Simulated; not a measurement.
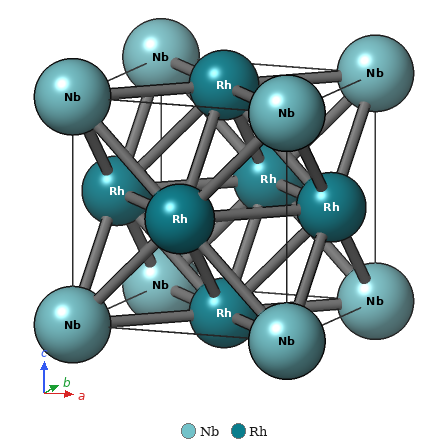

System: NbRh₃, space group Pm-3m (No. 221). The picture shows the cell.

Structure:
```
CELL_PARAMETERS angstrom
3.84714 0.00000 0.00000
0.00000 3.84714 0.00000
0.00000 0.00000 3.84714
ATOMIC_POSITIONS crystal
Nb 0.00000 0.00000 0.00000
Rh 0.00000 0.50000 0.50000
Rh 0.50000 0.00000 0.50000
Rh 0.50000 0.50000 0.00000
```

Input of one of the runs behind the figure:
```
crystal:
  lattice:
    - [3.8471395941, 0.0, 0.0]
    - [0.0, 3.8471395941, 0.0]
    - [0.0, 0.0, 3.8471395941]
  atoms:
    - { symbol: Nb, position: [0.0, 0.0, 0.0] }
    - { symbol: Rh, position: [0.0, 0.5, 0.5] }
    - { symbol: Rh, position: [0.5, 0.0, 0.5] }
    - { symbol: Rh, position: [0.5, 0.5, 0.0] }
basis:
  ecutwfc: 420
kpoints:
  mp_grid: { grid: [12, 12, 12] }
hamiltonian:
  xc: pbesol
scf:
  occupations: { method: fermi_dirac, width: 0.15 }
output:
  eigenvalues: true
phonons:
  method: dfpt
  qmesh: [2, 2, 2]
  temperatures: { t_max: 1000, t_step: 100 }
  qpath:
    path:
      - [[0.0, 0.0, 0.0], [0.0, 0.5, 0.0], [0.5, 0.5, 0.0], [0.0, 0.0, 0.0], [0.5, 0.5, 0.5], [0.0, 0.5, 0.0]]
      - [[0.5, 0.5, 0.5], [0.5, 0.5, 0.0]]
    npoints: 8
```

How it was computed, with an electronic-structure code: mode Grüneisen parameters, minus d ln(frequency) over d ln(volume), from cells at 0.98 and 1.02 times the rest volume with shape and atoms relaxed, modes matched by rank; plane waves with PAW datasets, Γ-centred k mesh. Level: PBEsol, no spin polarisation.

```
       setting            value
   wave cutoff           420 eV
        k mesh         12×12×12
   occupations      Fermi–Dirac
smearing width          0.15 eV
 phonon method  linear response
        q mesh            2×2×2
```

Predict the mode Grüneisen parameters against frequency.

They run from 1.50 to 3.40; none is negative, so every mode shown stiffens under compression.

```json
{"at": "(0 0 0)", "frequency (cm⁻¹)": "154.0", "γ": "3.40"}
{"at": "(0 0 0)", "frequency (cm⁻¹)": "154.0", "γ": "3.40"}
{"at": "(0 0 0)", "frequency (cm⁻¹)": "154.0", "γ": "3.40"}
{"at": "(0 0 0)", "frequency (cm⁻¹)": "174.7", "γ": "2.48"}
{"at": "(0 0 0)", "frequency (cm⁻¹)": "174.7", "γ": "2.48"}
{"at": "(0 0 0)", "frequency (cm⁻¹)": "174.7", "γ": "2.48"}
{"at": "(0 0 0)", "frequency (cm⁻¹)": "218.8", "γ": "2.63"}
{"at": "(0 0 0)", "frequency (cm⁻¹)": "218.8", "γ": "2.63"}
{"at": "(0 0 0)", "frequency (cm⁻¹)": "218.8", "γ": "2.63"}
{"at": "(0 0 -0.5)", "frequency (cm⁻¹)": "139.1", "γ": "2.07"}
{"at": "(0 0 -0.5)", "frequency (cm⁻¹)": "139.1", "γ": "2.07"}
{"at": "(0 0 -0.5)", "frequency (cm⁻¹)": "145.4", "γ": "2.06"}
{"at": "(0 0 -0.5)", "frequency (cm⁻¹)": "145.4", "γ": "2.06"}
{"at": "(0 0 -0.5)", "frequency (cm⁻¹)": "171.6", "γ": "3.31"}
{"at": "(0 0 -0.5)", "frequency (cm⁻¹)": "171.6", "γ": "3.31"}
{"at": "(0 0 -0.5)", "frequency (cm⁻¹)": "181.7", "γ": "2.32"}
{"at": "(0 0 -0.5)", "frequency (cm⁻¹)": "194.4", "γ": "2.22"}
{"at": "(0 0 -0.5)", "frequency (cm⁻¹)": "209.7", "γ": "1.83"}
{"at": "(0 0 -0.5)", "frequency (cm⁻¹)": "221.3", "γ": "2.33"}
{"at": "(0 0 -0.5)", "frequency (cm⁻¹)": "221.3", "γ": "2.33"}
{"at": "(0 0 -0.5)", "frequency (cm⁻¹)": "226.6", "γ": "2.02"}
{"at": "(0 -0.5 -0.5)", "frequency (cm⁻¹)": "135.1", "γ": "2.02"}
{"at": "(0 -0.5 -0.5)", "frequency (cm⁻¹)": "152.2", "γ": "1.63"}
{"at": "(0 -0.5 -0.5)", "frequency (cm⁻¹)": "152.2", "γ": "1.63"}
{"at": "(0 -0.5 -0.5)", "frequency (cm⁻¹)": "163.2", "γ": "1.50"}
{"at": "(0 -0.5 -0.5)", "frequency (cm⁻¹)": "174.3", "γ": "2.50"}
{"at": "(0 -0.5 -0.5)", "frequency (cm⁻¹)": "174.3", "γ": "2.50"}
{"at": "(0 -0.5 -0.5)", "frequency (cm⁻¹)": "184.5", "γ": "2.12"}
{"at": "(0 -0.5 -0.5)", "frequency (cm⁻¹)": "189.8", "γ": "2.10"}
{"at": "(0 -0.5 -0.5)", "frequency (cm⁻¹)": "198.0", "γ": "3.05"}
{"at": "(0 -0.5 -0.5)", "frequency (cm⁻¹)": "198.0", "γ": "3.05"}
{"at": "(0 -0.5 -0.5)", "frequency (cm⁻¹)": "220.9", "γ": "2.41"}
{"at": "(0 -0.5 -0.5)", "frequency (cm⁻¹)": "243.3", "γ": "2.21"}
{"at": "(-0.5 -0.5 -0.5)", "frequency (cm⁻¹)": "110.4", "γ": "2.90"}
{"at": "(-0.5 -0.5 -0.5)", "frequency (cm⁻¹)": "110.4", "γ": "2.90"}
{"at": "(-0.5 -0.5 -0.5)", "frequency (cm⁻¹)": "110.4", "γ": "2.90"}
{"at": "(-0.5 -0.5 -0.5)", "frequency (cm⁻¹)": "124.3", "γ": "2.32"}
{"at": "(-0.5 -0.5 -0.5)", "frequency (cm⁻¹)": "124.3", "γ": "2.32"}
{"at": "(-0.5 -0.5 -0.5)", "frequency (cm⁻¹)": "124.3", "γ": "2.32"}
{"at": "(-0.5 -0.5 -0.5)", "frequency (cm⁻¹)": "148.2", "γ": "1.62"}
{"at": "(-0.5 -0.5 -0.5)", "frequency (cm⁻¹)": "148.2", "γ": "1.62"}
{"at": "(-0.5 -0.5 -0.5)", "frequency (cm⁻¹)": "205.2", "γ": "3.32"}
{"at": "(-0.5 -0.5 -0.5)", "frequency (cm⁻¹)": "205.2", "γ": "3.32"}
{"at": "(-0.5 -0.5 -0.5)", "frequency (cm⁻¹)": "205.2", "γ": "3.32"}
{"at": "(-0.5 -0.5 -0.5)", "frequency (cm⁻¹)": "259.2", "γ": "2.40"}
```

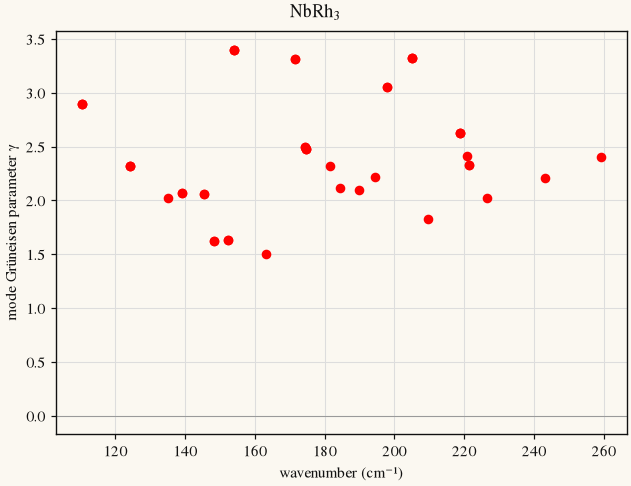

Caveats: levels loosely converged; metal sensitive to the k mesh.

Wall-clock times: PBEsol single point (2 runs, 4 atoms), 6.1 to 6.7 s each; PBEsol cell relaxation (4 atoms), 27 s; PBEsol phonon run (3 runs), 15 to 17 min each. They ran on 2 threads (processor not recorded). Each time covers all that its run computed. The program was a development build.
